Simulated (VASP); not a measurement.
System InAs (space group P6_3mc, No. 186); source of the atomic positions: coordinates from a relaxation with VASP 6.6.1, VASP Kohn-Sham DFT of a periodic cell, PBE, VASP PAW PBE potentials, minimal, release 54.

```xyz
4
Lattice="4.3828 0.0000 0.0000 -2.1914 3.7956 0.0000 0.0000 0.0000 7.2018" Properties=species:S:1:pos:R:3 pbc="T T T"
In    0.0000    2.5304    0.0046
In    2.1914    1.2652    3.6055
As    0.0000    2.5304    2.6997
As    2.1914    1.2652    6.3006
```

Bonds are taken as As–In below 3 Å; no other contact counts. Simplification: prune 0- and 1-connected atoms, fold 2-connected ones into links.

What net does this leave?

The result is a uninodal 4-connected, three-periodic net: In and As are 4-connected nodes. It is the lon net, known from lonsdaleite, wurtzite and tridymite. It is a single net, without interpenetration.

```json
{"node": "In and As", "links": "4", "point symbol": "6⁶", "coordination sequence": "4 12 25 44 67"}
```

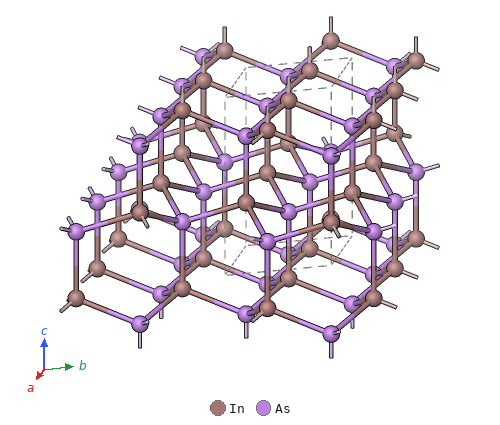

Nodes are coloured by element. Edges to nodes outside the piece are drawn as stubs.

Time and hardware: the PBE cell relaxation behind this (4 atoms in its input) needed 40 s of wall time on one MPI rank of Intel Xeon 6975P-C (Granite Rapids). Command: `mpirun -np 1 vasp_std > vasp.out`. The host was shared with other jobs, which can slow a run.
